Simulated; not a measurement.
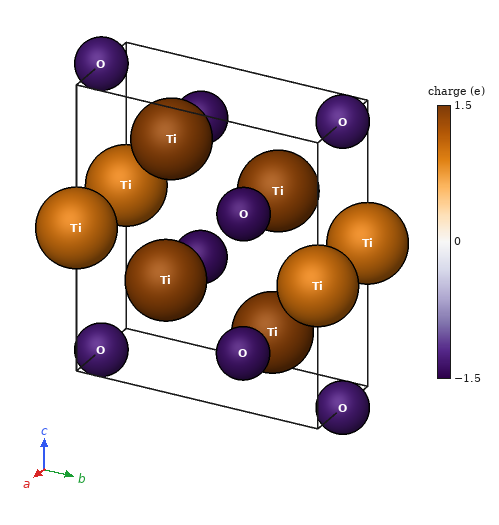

The figure gives a spheres-only picture of the atoms, viewed slightly off an axis. The wireframe shows the cell (the run's own, in a reduced setting). The atoms of this TiO cell are coloured by their Bader charge.

All computed values are from DFT PBE, scalar-relativistic, plane waves, PAW. Settings: wavefunction cutoff 420 eV, k-points about 0.19 Å⁻¹ apart, Gaussian smearing of 0.1 eV, no spin polarisation.

**Describe the charge distribution among the elements.**

Most positive: Ti; most negative: O. Charges: about Ti +1.0 to +1.4 e; O -1.4 to -1.3 e.

Provenance: a structure as deposited in the Crystallography Open Database. Earlier steps of the study may have refined or changed the cell and positions. The program was used for an electronic-structure calculation on it.

Run time: the PBE single point behind this (10 atoms in its input) needed 2.2 min (wall time) on 2 threads of Intel Xeon Platinum 8488C (Sapphire Rapids), with a peak memory of 2.2 GiB. The host was shared, and the program was a development build.
